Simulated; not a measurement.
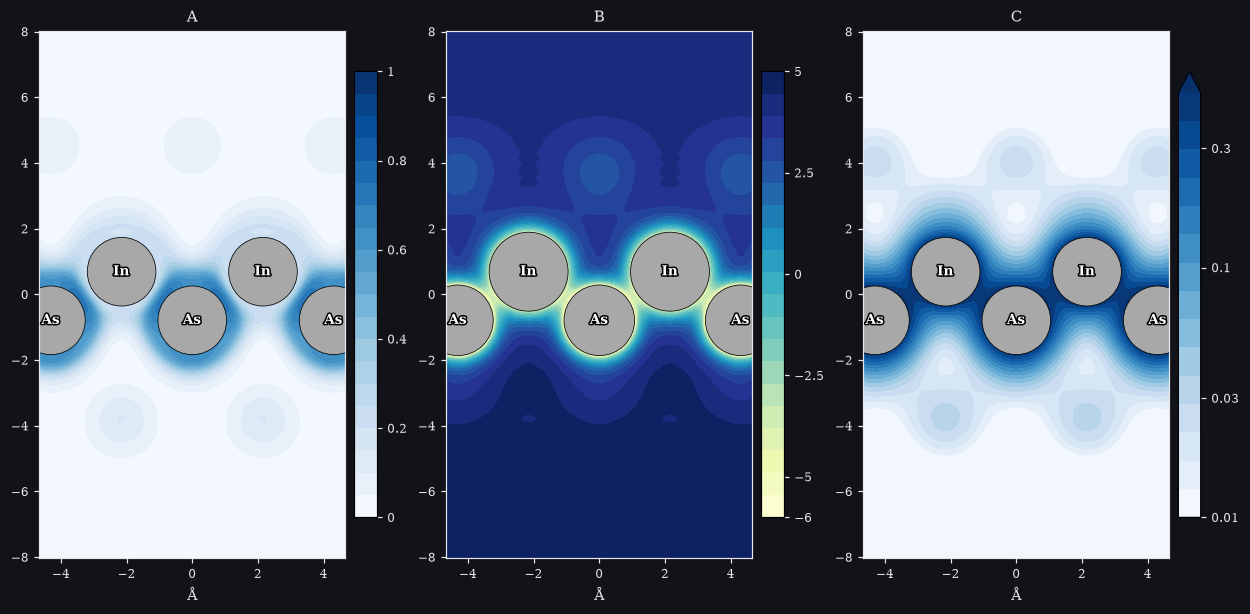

InAs (slab): 3 fields on the (010) plane of the calculation cell, a cut from vacuum to vacuum, with unlabelled colour scales. Grey discs cover the atomic cores.

Relaxed with some atoms or directions held in place (force components of up to 0.5 eV/Å remain).

Method: DFT PBEsol, scalar-relativistic, plane waves, PAW.

```cif
data_structure
_symmetry_space_group_name_H-M 'P 1'
_symmetry_Int_Tables_number 1
_cell_length_a 4.3045
_cell_length_b 4.3045
_cell_length_c 24.6093
_cell_angle_alpha 90.000
_cell_angle_beta 90.000
_cell_angle_gamma 90.000
_cell_volume 455.98
loop_
_atom_site_label
_atom_site_type_symbol
_atom_site_fract_x
_atom_site_fract_y
_atom_site_fract_z
_atom_site_occupancy
As1 As 0.00000 0.50000 0.34540 1
In1 In 0.50000 0.50000 0.40724 1
As2 As 0.50000 0.00000 0.46908 1
In2 In 0.00000 0.00000 0.52921 1
As3 As 0.00000 0.50000 0.59276 1
In3 In 0.50000 0.50000 0.65685 1
```

Q: Which field does each panel show? The fields are: electron localisation function, electrostatic potential energy of an electron and valence pseudo-density.

A: Panel A: electron localisation function. Panel B: electrostatic potential energy of an electron (low next to the atoms, rising into the space between them). Panel C: valence pseudo-density. From the grid: In–As (2.61 Å): ρ at the midpoint is about 0.42 e/Å³; the ELF is about 0.55 at the midpoint.

Run time: a run of the PBEsol relaxation behind this (6 atoms in its input) needed 2.5 min of wall time on 2 threads of Arm Neoverse N1, with a peak memory of 0.77 GiB. Command: `dft run input.yaml --threads 2 --pin off --max-ram 5120MiB --backend cpu --events-out ev --progress --plain --runs-dir out`. The host was shared, and the program was a development build.
